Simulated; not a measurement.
# Calculations on ZnSe

### Vibrations

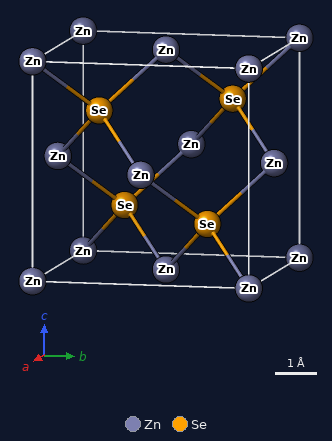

Normal modes of crystalline ZnSe relaxed at 7 GPa, at the zone centre. The picture is a ball-and-stick view of the conventional cell (4 times the calculation's cell), seen slightly off an axis. Lengths and directions refer to the drawn axes.

All numbers below come from DFT PBE, scalar-relativistic, plane waves, PAW.

The input:
```yaml
crystal:
  lattice:
    - [0.0, 2.7737113644, 2.7737113644]
    - [2.7737113644, 0.0, 2.7737113644]
    - [2.7737113644, 2.7737113644, 0.0]
  atoms:
    - { symbol: Zn, position: [0.0, 0.0, 0.0] }
    - { symbol: Se, position: [0.75, 0.75, 0.75] }
basis:
  ecutwfc: 420
kpoints:
  mp_grid: { grid: [8, 8, 8] }
hamiltonian:
  xc: pbe
scf:
  occupations: { method: fixed }
output:
  eigenvalues: true
phonons:
  method: dfpt
  dielectric: true
  rigid_motions: translations
  eigenvectors: true
```

Launched with:
```bash
dft run input.yaml --threads 1 --pin off --max-ram 3072MiB --backend cpu --events-out ev --progress --plain --runs-dir out
```

Frequencies are those without the non-analytic (LO–TO) term.

Question: List the optical modes.

Answer: The calculation's cell holds 2 atoms, so there are 3 optical modes, in 1 level. The optical modes span T₂. No level is unstable.

```tsv
level	symmetry	frequency (cm⁻¹)	activity
1	T₂	230	infrared- and Raman-active
```

The displacement patterns (one member of each degenerate set):

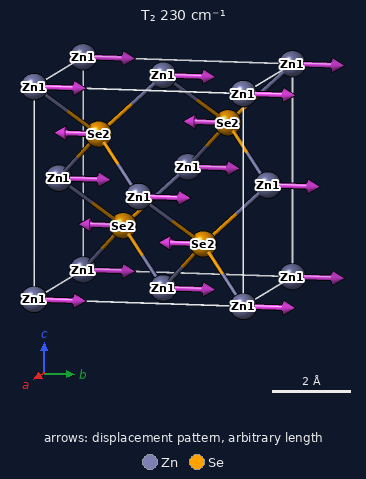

### Vibrations

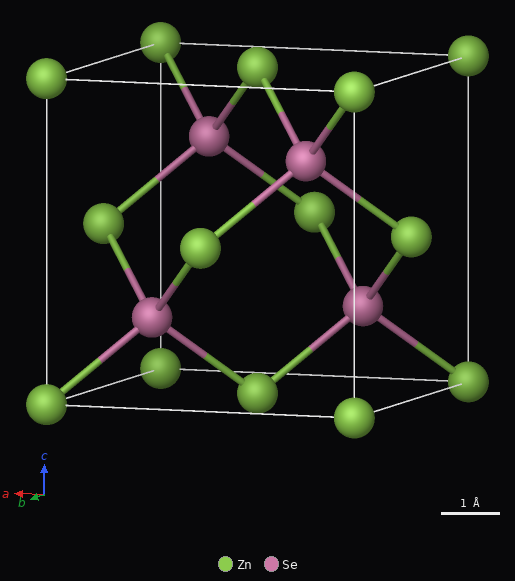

Phonons of solid ZnSe at 0.98 times its rest volume, space group F-43m (No. 216), at the zone centre. The picture is a ball-and-stick view of the conventional cell (4 times the calculation's cell), seen from a free direction. Lengths and directions refer to the drawn axes.

Computed with DFT PBE, scalar-relativistic, plane waves, PAW. (plane-wave cutoff 420 eV; k-point mesh 8 × 8 × 8; occupations fixed; no spin polarisation)

Frequencies are those without the non-analytic (LO–TO) term.

Q: Which optical modes does it have, at what frequencies, and is it stable there?

A: The calculation's cell holds 2 atoms, so there are 3 optical modes, in 1 level. The optical modes span T₂. No level is unstable.

```csv
level,symmetry,frequency (cm⁻¹),activity
1,T₂,202,infrared- and Raman-active
```

The displacement patterns (one member of each degenerate set):

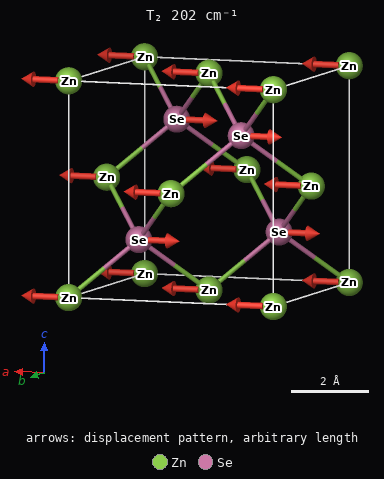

### One mode

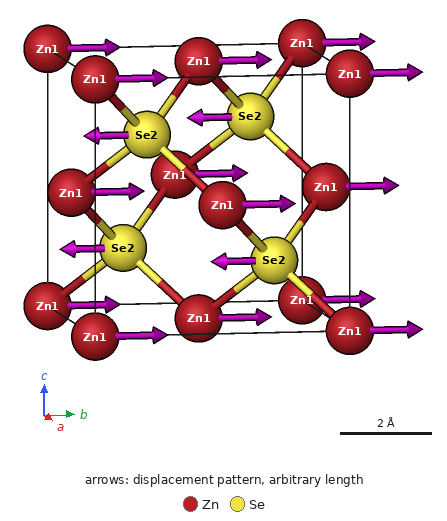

One vibrational mode of crystalline ZnSe at the zone centre. Displacements are drawn as purple arrows; their common scale and sign are arbitrary. Style: ball-and-stick. Shown: the conventional cell (4 times the calculation's cell), slightly off an axis. Lengths and directions refer to the drawn axes.

The calculation used an electronic-structure code, DFT PBE, scalar-relativistic, plane waves, PAW. (plane-wave cutoff 420 eV; k-point mesh 8 × 8 × 8; occupations fixed; no spin polarisation)

Frequencies are those without the non-analytic (LO–TO) term.

> Give the symmetry, activity and frequency of this mode.

This is the T₂ mode (triply degenerate; one member of the set is drawn) at 195 cm⁻¹, the only optical level, infrared- and Raman-active by symmetry. The Zn sublattice moves against the Se sublattice, along b; the kinetic energy is shared as Zn 55 %, Se 45 %. Its infrared intensity is 8.6 (D/Å)²/amu for the set. The value is the transverse one; the longitudinal partner lies at 235 cm⁻¹.

### Softest mode

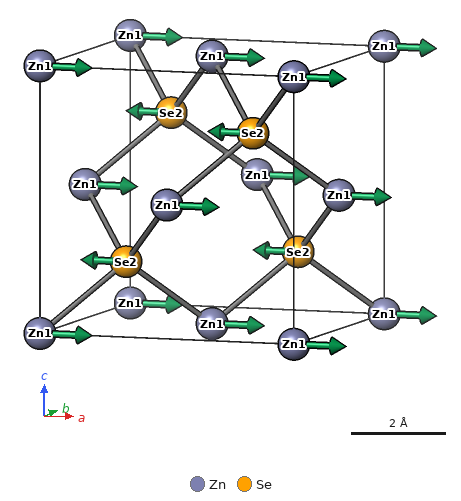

The lowest optical mode of solid ZnSe at 1.02 times its rest volume, space group F-43m (No. 216), at the zone centre. Displacements are drawn as green arrows; their common scale and sign are arbitrary. The picture is a ball-and-stick view of the conventional cell (4 times the calculation's cell), seen slightly off an axis. Lengths and directions refer to the drawn axes.

Computed with an electronic-structure code, DFT PBE, scalar-relativistic, plane waves, PAW.

Input file:
```yaml
crystal:
  lattice:
    - [0.0, 2.8852870641, 2.8852870641]
    - [2.8852870641, 0.0, 2.8852870641]
    - [2.8852870641, 2.8852870641, 0.0]
  atoms:
    - { symbol: Zn, position: [0.0, 0.0, 0.0] }
    - { symbol: Se, position: [0.75, 0.75, 0.75] }
basis:
  ecutwfc: 420
kpoints:
  mp_grid: { grid: [8, 8, 8] }
hamiltonian:
  xc: pbe
scf:
  occupations: { method: fixed }
output:
  eigenvalues: true
phonons:
  method: dfpt
  dielectric: true
  rigid_motions: translations
  eigenvectors: true
```

Launched with:
```bash
dft run input.yaml --threads 1 --pin off --max-ram 3072MiB --backend cpu --events-out ev --progress --plain --runs-dir out
```

Frequencies are those without the non-analytic (LO–TO) term.

> Is the structure stable against all modes at this point?

Yes: this softest mode has a real frequency, and so have all others here. That speaks for this wave vector alone: the rest of the zone isn't judged here. This is the T₂ mode (triply degenerate; one member of the set is drawn) at 188 cm⁻¹, the only optical level, infrared- and Raman-active by symmetry. The Zn sublattice moves against the Se sublattice, along a; the kinetic energy is shared as Zn 55 %, Se 45 %. Its infrared intensity is 8.8 (D/Å)²/amu for the set. The value is the transverse one; the longitudinal partner lies at 230 cm⁻¹.

Time and hardware: 4 timed runs behind this (PBE phonon) took 36 to 38 s of wall time each, on one thread of Intel Xeon 6975P-C (Granite Rapids). The hosts were shared with other jobs. The program was a development build.
